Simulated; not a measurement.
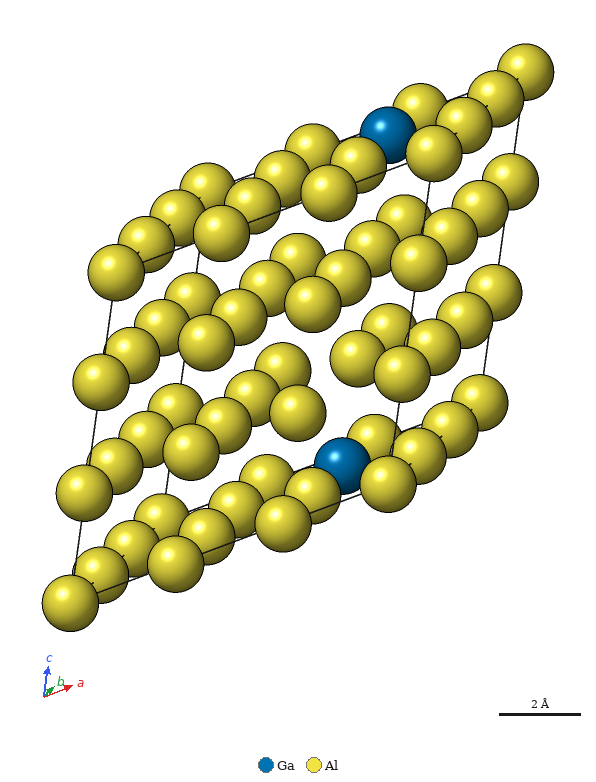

**Figure 1.** The structure as given in the input (spheres-only view of the cell of the calculation, seen slightly off an axis). An atom can appear more than once, as a periodic image.

## Nudged elastic band of Al25Ga (part 1 of 2)

The run: nudged elastic band of Al25Ga (defect cell, 26 atoms in the cell). Method and program: DFT PBE, scalar-relativistic, plane waves, PAW, no spin polarisation.

The structure derives from a Materials Project entry. It belongs to a series of runs on one base structure; here: climbing-image band for the jump of Ga by 2.63 A.

The input:
```yaml
crystal:
  lattice:
    - [6.0624313821, 0.0, -6.0624313821]
    - [0.0, 6.0624313821, -6.0624313821]
    - [6.0624313821, 6.0624313821, 0.0]
  atoms:
    - { symbol: Ga, position: [0.6666666667, 0.6531449094, 0.0135217573] }
    - { symbol: Al, position: [0.6666916072, 0.6637500625, 0.3352785756] }
    - { symbol: Al, position: [0.6626703954, 0.6683469951, 0.6679175424] }
    - { symbol: Al, position: [0.6666417262, 0.331388091, 1.0029166041] }
    - { symbol: Al, position: [0.6669406981, 0.3340758598, 0.6602558249] }
    - { symbol: Al, position: [0.670662938, -0.0012508757, -0.0016803284] }
    - { symbol: Al, position: [0.6663926352, 0.0064108418, 0.3325908069] }
    - { symbol: Al, position: [0.6666666667, 0.0049277625, 0.6617389042] }
    - { symbol: Al, position: [0.3309541114, 0.6674055541, 0.9992611126] }
    - { symbol: Al, position: [0.3342797546, 0.6637500625, 0.3352785756] }
    - { symbol: Al, position: [0.3325508182, 0.6675694798, 0.6673288837] }
    - { symbol: Al, position: [0.3326448494, 0.3366447603, -0.0019344592] }
    - { symbol: Al, position: [0.3375563271, 0.333984264, 0.3326824027] }
    - { symbol: Al, position: [0.3387276172, 0.3340758598, 0.6602558249] }
    - { symbol: Al, position: [0.3322682661, -0.0012508757, -0.0016803284] }
    - { symbol: Al, position: [0.33179193, -0.0003622254, 0.3367783655] }
    - { symbol: Al, position: [0.3323833735, -0.0006534076, 0.6673200742] }
    - { symbol: Al, position: [0.0023792219, 0.6674055541, -0.0007388874] }
    - { symbol: Al, position: [0.0006884839, 0.6686011258, 0.3300219063] }
    - { symbol: Al, position: [0.0010650672, 0.6683469951, 0.6679175424] }
    - { symbol: Al, position: [-0.0009464213, 0.331388091, 0.0029166041] }
    - { symbol: Al, position: [-0.0042229938, 0.333984264, 0.3326824027] }
    - { symbol: Al, position: [0.0015414034, 0.3298883011, 0.6670288921] }
    - { symbol: Al, position: [0.0007825151, -0.000662217, -0.0009028132] }
    - { symbol: Al, position: [-0.0053942839, 0.0064108418, 0.3325908069] }
    - { symbol: Al, position: [0.0009499598, -0.0006534076, 0.6673200742] }
basis:
  ecutwfc: 420
  xc_grid: 2
kpoints:
  mp_grid: { grid: [3, 3, 3], shift: [0.0, 0.0, 0.0] }
hamiltonian:
  xc: pbe
scf:
  occupations: { method: gaussian, width: 0.1 }
output:
  forces: true
neb:
  images: 5
  f_tol: 0.05
  max_iterations: 70
  order_check: false
  final_atoms:
    - { symbol: Ga, position: [0.6666666667, 0.3468560502, 0.3198106165] }
    - { symbol: Al, position: [0.666691526, 0.6686120849, 0.3304170479] }
    - { symbol: Al, position: [0.6663926206, 0.6659240715, 0.6730777657] }
    - { symbol: Al, position: [0.6666418073, 0.3362496188, 0.9980545817] }
    - { symbol: Al, position: [0.6706629587, 0.331653075, 0.6654154933] }
    - { symbol: Al, position: [0.6669407127, -0.006411099, 0.0007425951] }
    - { symbol: Al, position: [0.6626703746, 0.0012511733, 0.3350135916] }
    - { symbol: Al, position: [0.6666666667, -0.0049271609, 0.6715938275] }
    - { symbol: Al, position: [0.337556364, 0.6660155204, 1.0006511462] }
    - { symbol: Al, position: [0.3342793412, 0.6686120849, 0.3304170479] }
    - { symbol: Al, position: [0.3317918407, 0.670111637, 0.6663046815] }
    - { symbol: Al, position: [0.332644924, 0.331398673, 0.003311479] }
    - { symbol: Al, position: [0.3309541184, 0.3325944309, 0.3340722357] }
    - { symbol: Al, position: [0.3322684729, 0.331653075, 0.6654154933] }
    - { symbol: Al, position: [0.3387277911, -0.006411099, 0.0007425951] }
    - { symbol: Al, position: [0.3325507882, 0.0006621545, 0.334236269] }
    - { symbol: Al, position: [0.3323834159, 0.0006533285, 0.6660133382] }
    - { symbol: Al, position: [-0.0042230307, 0.6660155204, 0.0006511462] }
    - { symbol: Al, position: [0.0006884094, 0.6633551876, 0.3352679937] }
    - { symbol: Al, position: [-0.0053944578, 0.6659240715, 0.6730777657] }
    - { symbol: Al, position: [-0.0009460079, 0.3362496188, -0.0019454183] }
    - { symbol: Al, position: [0.0023792149, 0.3325944309, 0.3340722357] }
    - { symbol: Al, position: [0.0007825451, 0.3324303977, 0.6660045122] }
    - { symbol: Al, position: [0.0015414926, 0.0003619851, -0.0034449703] }
    - { symbol: Al, position: [0.0010648605, 0.0012511733, 0.3350135916] }
    - { symbol: Al, position: [0.0009499175, 0.0006533285, 0.6660133382] }
```

Command:
```bash
dft run input.yaml --threads 4 --pin off --max-ram 10240MiB --backend cpu --events-out ev --progress --plain --runs-dir out
```

What the program printed:
```
Warning: neb: disabling space-group detection — the band's intermediate images generally break the endpoint symmetry, so no spatial operation reduces the k-mesh or symmetrises the density, except that a semilocal band can use its path's symmetry ahead of convergence; time reversal is kept, so that k and −k are solved as one point where they differ and the mesh holds both, and exact exchange and, on two spinor components, a DFT+U term hold to it where the run has them: on two components no moment then forms, and a state that bears one, which a typed moment (crystal.atoms[].spin; refused beside efield: under a hybrid functional) reaches, can lie lower, under hf by electronvolts; crystal.symmetry.detect: false (a key that needs symmetry detection or time reversal refuses this as the deck is read) with time_reversal: false beside it drops time reversal too
Engine: dft, x86_64-unknown-linux-gnu
Pseudopotentials: kind: paw
Pseudopotential: Ga, paw, valence charge 13, recommended cutoff 420 eV (normal), Ga.paw
Pseudopotential: Al, paw, valence charge 3, recommended cutoff 420 eV (normal), Al.paw
Functional definition: PBE
  parameter kappa = 0.804
  parameter beta = 0.06672455060314922
  exchange = pbe_x(kappa = kappa, mu = beta*pi^2/3)
  correlation = pbe_c(beta = beta)
parallel-image band execution: 4 concurrent image workers
NEB image 0
Crystal: 26 atoms, lattice volume = 445.626 Å³
Basis set: ecut = 420 eV, 8657 PW (Γ), exchange–correlation on 120×120×120 points (8 copies of the dense FFT grid, shifted against one another)
Bands: 70, of which v1, the nominal top of the filled ones, is band 44 counted from 1 (43 counted from 0)
Symmetry: 1 space group operations
k-points: 14 of 27 (time reversal used)
Non-local potential: Ga, projectors of the file, l = 0: 2, l = 1: 2, l = 2: 3, l = 3: 1
Non-local potential: Al, projectors of the file, l = 0: 2, l = 1: 2, l = 2: 1
PAW form: soft (Blöchl's): semilocal exchange-correlation on the pseudo side does not see the compensation charge
PAW one-centre angular grid: Ga, 590 points (default); XC on 64 Gauss nodes
PAW one-centre angular grid: Al, 110 points (default); XC on 64 Gauss nodes
Initial density: superposition of atomic densities (neutral atoms: chi_scale 0, normalization atom), corrected by the library's trained network
Initial wavefunctions: pseudopotential atomic-orbital guess
Functional: x = pbe(κ = 0.804, μ = 0.2195149727645171), c = pbe(β = 0.06672455060314922)
SCF iter   1: F=—  HF=-17219.165830 eV  |F-HF|=—  |Δ(HF+E_count)|=         —  Δρ=1.83e-3  dr2=5.53e-2  ethr=1.77e-3  ⟨swp⟩=6.9  Hψ=4801  notcnv=0  defer=6
preconditioner: auto → Kerker (q_TF=auto, 2.082 Å⁻¹)  [metal: Δε(μ)=0.023 eV  Ē_g=7.793 eV  σ=0.100 eV  W_gap=0.13  n_scr=64 (ndim 8)  ℏωp=16.5 eV  f_vac=0.000  D(μ)=19.72/eV (n_scr^D=168)]
SCF iter   2: F=—  HF=-17219.158271 eV  |F-HF|=—  |Δ(HF+E_count)|=   7.56e-3  Δρ=1.08e-3  dr2=1.86e-2  ethr=6.28e-5  ⟨swp⟩=1.4  Hψ=1140  notcnv=0  defer=8
SCF iter   3: F=—  HF=-17219.156936 eV  |F-HF|=—  |Δ(HF+E_count)|=   1.33e-3  Δρ=7.34e-4  dr2=1.87e-3  ethr=2.11e-5  ⟨swp⟩=2.0  Hψ=1384  notcnv=0  defer=8
SCF iter   4: F=—  HF=-17219.155116 eV  |F-HF|=—  |Δ(HF+E_count)|=   1.82e-3  Δρ=1.43e-4  dr2=1.70e-4  ethr=2.13e-6  ⟨swp⟩=2.0  Hψ=1346  notcnv=0  defer=8
SCF iter   5: F=—  HF=-17219.155100 eV  |F-HF|=—  |Δ(HF+E_count)|=   1.62e-5  Δρ=5.18e-5  dr2=2.17e-5  ethr=1.94e-7  ⟨swp⟩=2.0  Hψ=1371  notcnv=0  defer=8
SCF iter   6: F=—  HF=-17219.155543 eV  |F-HF|=—  |Δ(HF+E_count)|=   4.43e-4  Δρ=2.10e-5  dr2=3.29e-6  ethr=2.46e-8  ⟨swp⟩=2.0  Hψ=1371  notcnv=0  defer=8
SCF iter   7: F=—  HF=-17219.155544 eV  |F-HF|=—  |Δ(HF+E_count)|=   1.04e-6  Δρ=6.04e-6  dr2=2.89e-7  ethr=3.74e-9  ⟨swp⟩=2.0  Hψ=1371  notcnv=0  defer=8
SCF iter   8: F=-17219.155544 eV  HF=-17219.155544 eV  |F-HF|=4.01e-9  |Δ(HF+E_count)|=   6.76e-8  Δρ=1.22e-6  dr2=9.39e-9  ethr=1.14e-10  ⟨swp⟩=4.0  Hψ=2847  notcnv=0
SCF 1 converged in 8 iterations: F = -17219.155544 eV  dr2 = 9.39e-9
  greatest PAW one-centre occupation: 0.994 electrons in one spin orbital (limit 2), on the Ga atom at site 0 (counted from 0), in its partial waves of l = 2
NSCF: frozen V_eff on 14 k-points
NEB image 6
SCF iter   1: F=—  HF=-17219.165859 eV  |F-HF|=—  |Δ(HF+E_count)|=         —  Δρ=1.83e-3  dr2=5.52e-2  ethr=1.77e-3  ⟨swp⟩=6.9  Hψ=4793  notcnv=0  defer=7
SCF iter   2: F=—  HF=-17219.158272 eV  |F-HF|=—  |Δ(HF+E_count)|=   7.59e-3  Δρ=1.08e-3  dr2=1.86e-2  ethr=6.28e-5  ⟨swp⟩=1.4  Hψ=1140  notcnv=0  defer=8
SCF iter   3: F=—  HF=-17219.156942 eV  |F-HF|=—  |Δ(HF+E_count)|=   1.33e-3  Δρ=7.35e-4  dr2=1.88e-3  ethr=2.11e-5  ⟨swp⟩=2.0  Hψ=1384  notcnv=0  defer=8
SCF iter   4: F=—  HF=-17219.155113 eV  |F-HF|=—  |Δ(HF+E_count)|=   1.83e-3  Δρ=1.43e-4  dr2=1.71e-4  ethr=2.14e-6  ⟨swp⟩=2.0  Hψ=1346  notcnv=0  defer=8
SCF iter   5: F=—  HF=-17219.155097 eV  |F-HF|=—  |Δ(HF+E_count)|=   1.60e-5  Δρ=5.19e-5  dr2=2.16e-5  ethr=1.94e-7  ⟨swp⟩=2.0  Hψ=1371  notcnv=0  defer=8
SCF iter   6: F=—  HF=-17219.155543 eV  |F-HF|=—  |Δ(HF+E_count)|=   4.46e-4  Δρ=2.12e-5  dr2=3.31e-6  ethr=2.46e-8  ⟨swp⟩=2.0  Hψ=1371  notcnv=0  defer=8
SCF iter   7: F=—  HF=-17219.155544 eV  |F-HF|=—  |Δ(HF+E_count)|=   1.04e-6  Δρ=6.11e-6  dr2=2.93e-7  ethr=3.76e-9  ⟨swp⟩=2.0  Hψ=1371  notcnv=0  defer=8
SCF iter   8: F=-17219.155544 eV  HF=-17219.155544 eV  |F-HF|=3.87e-9  |Δ(HF+E_count)|=   6.80e-8  Δρ=1.21e-6  dr2=9.31e-9  ethr=1.14e-10  ⟨swp⟩=4.0  Hψ=2846  notcnv=0
SCF 2 converged in 8 iterations: F = -17219.155544 eV  dr2 = 9.31e-9
[... from here on the iterations of each SCF are left out, up to the last one ...]
NSCF: frozen V_eff on 14 k-points
NEB end point (image 0): max|allowed force component| = 1.038e-2 eV/Å (the criterion of neb.relax_end_points is 1.000e-2)
NEB end point (image 6): max|allowed force component| = 1.039e-2 eV/Å (the criterion of neb.relax_end_points is 1.000e-2)
NEB image 1
preconditioner: auto → Kerker (q_TF=auto, 2.082 Å⁻¹)  [metal: Δε(μ)=0.018 eV  Ē_g=7.794 eV  σ=0.100 eV  W_gap=0.10  n_scr=64 (ndim 8)  ℏωp=16.5 eV  f_vac=0.000  D(μ)=20.12/eV (n_scr^D=168)]
SCF 3 converged in 8 iterations: F = -17219.015101 eV  dr2 = 4.99e-9
NEB image 2
preconditioner: auto → Kerker (q_TF=auto, 2.082 Å⁻¹)  [metal: Δε(μ)=0.010 eV  Ē_g=7.816 eV  σ=0.100 eV  W_gap=0.06  n_scr=64 (ndim 8)  ℏωp=16.5 eV  f_vac=0.000  D(μ)=19.19/eV (n_scr^D=168)]
SCF 4 converged in 8 iterations: F = -17218.749777 eV  dr2 = 6.96e-9
NEB image 3
preconditioner: auto → Kerker (q_TF=auto, 2.082 Å⁻¹)  [metal: Δε(μ)=0.058 eV  Ē_g=7.818 eV  σ=0.100 eV  W_gap=0.32  n_scr=64 (ndim 8)  ℏωp=16.5 eV  f_vac=0.000  D(μ)=17.50/eV (n_scr^D=136)]
SCF 5 converged in 7 iterations: F = -17218.619925 eV  dr2 = 6.21e-8
NEB image 4
SCF 6 converged in 8 iterations: F = -17218.749776 eV  dr2 = 7.04e-9
NEB image 5
SCF 7 converged in 8 iterations: F = -17219.015100 eV  dr2 = 5.01e-9
NEB iter   1: max|band force component| = 7.157e-1 eV/Å  barrier→ = 0.5356 eV  barrier← = 0.5356 eV  Δτ_max = 0.0957 Å  (55 SCF iters)
NEB image 1
Initial density: handed on by an earlier stage of this run
Initial wavefunctions: those handed on with the density
preconditioner: auto → Kerker (q_TF=auto, 2.082 Å⁻¹)  [metal: Δε(μ)=0.020 eV  Ē_g=7.774 eV  σ=0.100 eV  W_gap=0.11  n_scr=64 (ndim 8)  ℏωp=16.5 eV  f_vac=0.000  D(μ)=19.21/eV (n_scr^D=168)]
SCF 8 converged in 7 iterations: F = -17219.086612 eV  dr2 = 1.33e-8
NEB image 2
preconditioner: auto → Kerker (q_TF=auto, 2.082 Å⁻¹)  [metal: Δε(μ)=0.026 eV  Ē_g=7.780 eV  σ=0.100 eV  W_gap=0.14  n_scr=64 (ndim 8)  ℏωp=16.5 eV  f_vac=0.000  D(μ)=18.32/eV (n_scr^D=168)]
SCF 9 converged in 7 iterations: F = -17218.940104 eV  dr2 = 9.26e-9
NEB image 3
preconditioner: auto → Kerker (q_TF=auto, 2.082 Å⁻¹)  [metal: Δε(μ)=0.011 eV  Ē_g=7.780 eV  σ=0.100 eV  W_gap=0.06  n_scr=64 (ndim 8)  ℏωp=16.5 eV  f_vac=0.000  D(μ)=16.64/eV (n_scr^D=136)]
SCF 10 converged in 7 iterations: F = -17218.865261 eV  dr2 = 1.83e-8
NEB image 4
SCF 11 converged in 7 iterations: F = -17218.940102 eV  dr2 = 9.25e-9
NEB image 5
SCF 12 converged in 7 iterations: F = -17219.086609 eV  dr2 = 1.33e-8
NEB iter   2: max|band force component| = 2.271e-1 eV/Å  barrier→ = 0.2903 eV  barrier← = 0.2903 eV  CI = image 3  Δτ_max = 0.0528 Å  (35 SCF iters)
NEB image 1
preconditioner: auto → Kerker (q_TF=auto, 2.082 Å⁻¹)  [metal: Δε(μ)=0.042 eV  Ē_g=7.780 eV  σ=0.100 eV  W_gap=0.22  n_scr=64 (ndim 8)  ℏωp=16.5 eV  f_vac=0.000  D(μ)=18.85/eV (n_scr^D=168)]
SCF 13 converged in 6 iterations: F = -17219.094528 eV  dr2 = 2.84e-8
NEB image 2
preconditioner: auto → Kerker (q_TF=auto, 2.082 Å⁻¹)  [metal: Δε(μ)=0.047 eV  Ē_g=7.782 eV  σ=0.100 eV  W_gap=0.26  n_scr=64 (ndim 8)  ℏωp=16.5 eV  f_vac=0.000  D(μ)=17.67/eV (n_scr^D=136)]
SCF 14 converged in 7 iterations: F = -17218.967961 eV  dr2 = 2.56e-9
NEB image 3
preconditioner: auto → Kerker (q_TF=auto, 2.082 Å⁻¹)  [metal: Δε(μ)=0.036 eV  Ē_g=7.781 eV  σ=0.100 eV  W_gap=0.20  n_scr=64 (ndim 8)  ℏωp=16.5 eV  f_vac=0.000  D(μ)=15.74/eV (n_scr^D=112)]
SCF 15 converged in 7 iterations: F = -17218.904532 eV  dr2 = 5.48e-9
NEB image 4
SCF 16 converged in 7 iterations: F = -17218.967960 eV  dr2 = 2.56e-9
NEB image 5
SCF 17 converged in 6 iterations: F = -17219.094526 eV  dr2 = 2.84e-8
NEB iter   3: max|band force component| = 3.624e-2 eV/Å  barrier→ = 0.2510 eV  barrier← = 0.2510 eV  CI = image 3  Δτ_max = 0.0089 Å  (33 SCF iters)
NEB image 3
iter 1 solved again at ethr=1.74e-6 eV; its pass at ethr=3.10e-3 eV (dr2=1.53e-3 eV) is discarded
SCF iter   1: F=—  HF=-17218.905987 eV  |F-HF|=—  |Δ(HF+E_count)|=         —  Δρ=2.80e-4  dr2=1.62e-3  ethr=1.74e-6  ⟨swp⟩=2.0  Hψ=4214  notcnv=0
preconditioner: auto → Kerker (q_TF=auto, 2.082 Å⁻¹)  [metal: Δε(μ)=0.018 eV  Ē_g=7.787 eV  σ=0.100 eV  W_gap=0.10  n_scr=64 (ndim 8)  ℏωp=16.5 eV  f_vac=0.000  D(μ)=16.17/eV (n_scr^D=136)]
SCF iter   2: F=—  HF=-17218.905770 eV  |F-HF|=—  |Δ(HF+E_count)|=   2.16e-4  Δρ=1.63e-4  dr2=5.29e-4  ethr=1.74e-6  ⟨swp⟩=1.0  Hψ=980  notcnv=0
SCF iter   3: F=—  HF=-17218.905667 eV  |F-HF|=—  |Δ(HF+E_count)|=   1.03e-4  Δρ=1.63e-5  dr2=1.29e-6  ethr=6.01e-7  ⟨swp⟩=2.1  Hψ=1175  notcnv=0
SCF iter   4: F=—  HF=-17218.905855 eV  |F-HF|=—  |Δ(HF+E_count)|=   1.88e-4  Δρ=4.15e-6  dr2=8.22e-8  ethr=1.14e-10  ⟨swp⟩=5.0  Hψ=3180  notcnv=0
SCF iter   5: F=-17218.905855 eV  HF=-17218.905855 eV  |F-HF|=5.94e-8  |Δ(HF+E_count)|=   1.65e-8  Δρ=2.47e-6  dr2=2.02e-8  ethr=9.34e-11  ⟨swp⟩=2.2  Hψ=3228  notcnv=0
SCF 18 converged in 5 iterations: F = -17218.905855 eV  dr2 = 2.02e-8
NEB image 1
NSCF: frozen V_eff on 14 k-points
NEB image 2
NSCF: frozen V_eff on 14 k-points
NEB image 4
NSCF: frozen V_eff on 14 k-points
NEB image 5
NSCF: frozen V_eff on 14 k-points
NEB image 3
NSCF: frozen V_eff on 14 k-points
the band table was solved once a step of the walk had ended and its energy, with any forces and stress, was formed, with the checks that follow a solve (4521 applications of the Hamiltonian). They found nothing against the state; the energy, forces and stress were not computed again (output.eigenvalues in the input reference)
NEB iter   4: max|band force component| = 2.872e-2 eV/Å  barrier→ = 0.2497 eV  barrier← = 0.2497 eV  CI = image 3  Δτ_max = 0.0000 Å  (5 SCF iters)
```

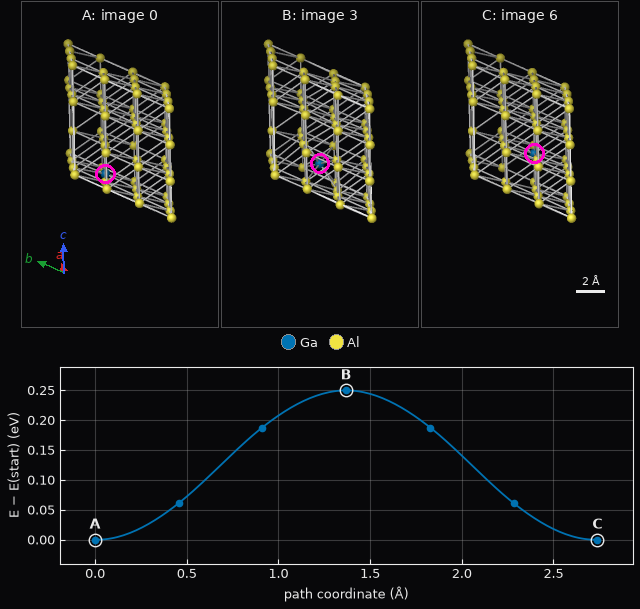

**Figure 2.** Images of the last band (counted from 0; ball-and-stick, reduced simulation cell, seen at an oblique angle), with the moving atom and its periodic copies ringed, above the energy along the path; the line is a cubic interpolation that uses the forces. The highest image is number 3, 0.250 eV above the start and 0.250 eV above the end (the climbing image); start and end have the same energy. The path is 2.74 Å long, and Ga1 moves most (2.63 Å). The band converged in 4 iterations.

```
SCF converged after 5 iterations
Free energy (F): -17218.905855 eV
Harris-Foulkes:  -17218.905855 eV  (|F-HF|=5.94e-8)
Internal energy: -17218.824956 eV  (E = F + TS)
E sigma→0 (E₀):  -17218.865406 eV
Entropy (-TS):   -0.080899 eV (-3.112 meV/atom)
Fermi energy:    7.672296 eV
--- Per-component energies (eV) ---
  E_band       = 184.680167
  E_kinetic    = 678.381256
  E_local      = -2453.684962  (includes V_loc(G=0)·N_el)
  E_nonlocal   = 680.972445
  E_hartree    = 1276.661665
  E_xc         = -1059.340133
  E_vxc        = -777.635386  (∫ρ·V_xc dr)
  E_paw        = -13668.643546  (= ΣΔE_a)
  E_vpaw       = -496.667103  (= ΣTr[D̂ρ^β])
  E_aug_tail   = -0.000168  (compensation charges beyond the density's cutoff)
  E_ewald      = -2673.171513
  E_smearing   = -0.080899  (= −TS)
  E_closure    = -0.000000  (closes the sum)
  Σ components = -17218.905855   (vs F -17218.905855, Δ=0.00e0)
--- Forces (eV/Å), atoms counted from 1 ---
  atom   1  Ga    -0.00000014    -0.00000001    -0.00000014
  atom   2  Al    -0.00140961    -0.00217770     0.00140971
  atom   3  Al     0.00055635     0.00287196     0.00563838
  atom   4  Al     0.00140977     0.00217767    -0.00140957
  atom   5  Al    -0.00055644    -0.00287208    -0.00563826
  atom   6  Al     0.00563840    -0.00287211     0.00055625
  atom   7  Al    -0.00563836     0.00287203    -0.00055648
  atom   8  Al     0.00000006     0.00000007    -0.00000013
  atom   9  Al    -0.00008337     0.00000001     0.00157133
  atom  10  Al     0.00140978    -0.00217771    -0.00140958
  atom  11  Al    -0.00252795     0.00097529    -0.00252794
  atom  12  Al    -0.00000009     0.00557278    -0.00000010
  atom  13  Al    -0.00157130     0.00000008     0.00008332
  atom  14  Al    -0.00563835    -0.00287205    -0.00055646
  atom  15  Al     0.00055627    -0.00287206     0.00563839
  atom  16  Al     0.00252806     0.00097520     0.00252807
  atom  17  Al    -0.00152267     0.00000007     0.00152273
  atom  18  Al     0.00157121    -0.00000006    -0.00008334
  atom  19  Al    -0.00000001    -0.00557278     0.00000001
  atom  20  Al     0.00563844     0.00287208     0.00055633
  atom  21  Al    -0.00140967     0.00217773     0.00140972
  atom  22  Al     0.00008335     0.00000004    -0.00157133
  atom  23  Al     0.00252802    -0.00097525     0.00252799
  atom  24  Al    -0.00252803    -0.00097529    -0.00252799
  atom  25  Al    -0.00055643     0.00287208    -0.00563830
  atom  26  Al     0.00152270     0.00000002    -0.00152256
  max |Σ_I F_I| component: 3.08e-8 eV/Å
--- Band table (eV; the first three rows and the last of 14) ---
  k-point 0: bands = ["-7.2815", "-7.2722", "-7.2576", "-7.2406", "-7.2296", "-3.2961", "-0.5519", "-0.4610", "-0.4357", "-0.3414", "-0.3345", "-0.3149", "-0.1051", "-0.0902", "0.4825", "0.4853", "0.7056", "0.7092", "0.7435", "1.3499", "4.3050", "4.3061", "4.3798", "4.3825", "4.4586", "4.4799", "4.5247", "4.5877", "4.6079", "4.7547", "4.9076", "5.1275", "6.5206", "6.6462", "6.6473", "6.6703", "6.6721", "6.7154", "6.7349", "6.8394", "6.8615", "7.0621", "7.1308", "7.4829", "7.7662", "8.0517", "8.0714", "8.0968", "8.0972", "8.1052", "8.1235", "8.1272", "8.2098", "8.3139", "8.3391", "8.3535", "8.4196", "8.4332", "8.4647", "8.6277", "8.6854", "8.8153", "8.9407", "9.5758", "12.1549", "12.1959", "12.2469", "12.3140", "12.3801", "12.5003"]
```

Timing: a run of the PBE path search behind this (26 atoms in its input) took 5 min (wall time) on 4 threads of AMD EPYC 7R43 (Zen 3), with a peak memory of 2.8 GiB. The host was shared, so the time is rough. The program was a development build.
